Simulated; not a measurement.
The calculation's input:

```
crystal:
  lattice:
    - [0.0, 1.9287860497, 1.9287860497]
    - [1.9287860497, 0.0, 1.9287860497]
    - [1.9287860497, 1.9287860497, 0.0]
  atoms:
    - { symbol: Zn, position: [0.0, 0.0, 0.0] }
basis:
  ecutwfc: 520.0
kpoints:
  mp_grid: { grid: [22, 22, 22] }
hamiltonian:
  xc: pbe
scf:
  occupations: { method: gaussian, width: 0.15 }
output:
  forces: true
  stress: true
  eigenvalues: true
  write_density: true
  write_potential: true
  elf: true
  volumetric_format: npy
```

Run with:

```sh
dft run input.yaml --threads 1 --pin off --max-ram 2048MiB --backend cpu --events-out ev --progress --plain --runs-dir out
```

Below, planes, directions and counts refer to the conventional cell (a = 3.86 Å, b = 3.86 Å, c = 3.86 Å, α = 90.00°, β = 90.00°, γ = 90.00°).

Space group Fm-3m; a cell that goes back to a database of computed crystals (as listed there, or changed since), not necessarily the ambient phase; computed pressure about 4 GPa in this cell.

These are results of DFT PBE, scalar-relativistic, plane waves, PAW, not measurements.

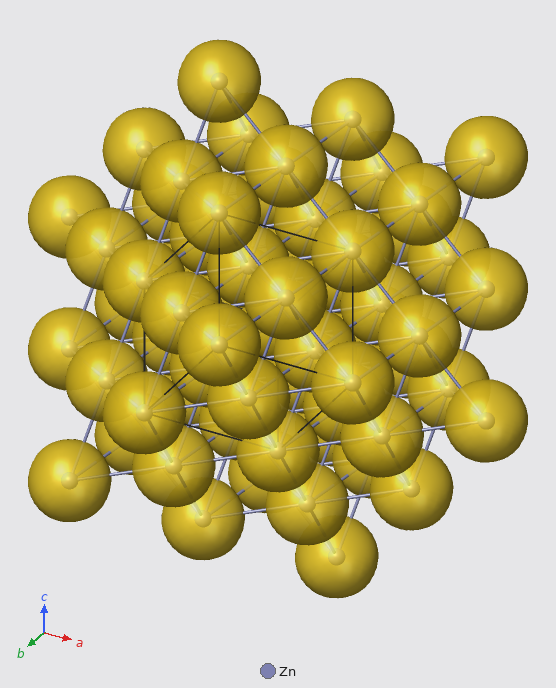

Zn. Isosurface of the valence electron density at 0.3 e/Å³ (yellow), seen at an oblique angle. Sticks mark near contacts.

In a PAW calculation such maps are meaningful between the atoms, not at the nuclei.

**Which contacts does the surface bridge?**

At this value the density breaks into separate islands; it holds about 85 % of the electrons treated as valence. It bridges none of the near contacts. It is pinched off along the shortest Zn–Zn (2.73 Å) contacts. On the grid the lowest density along these lines, outside the cores, is 0.21 e/Å³ (Zn–Zn, 2.73 Å).

**Does the calculation give a band gap?**

It is metallic or semimetallic at this level of theory: no gap opens.

The PBE single point behind this needed 4.4 s on one thread of Arm Neoverse V2, with a peak memory of 0.34 GiB. The host was shared with other jobs. The program was a development build.
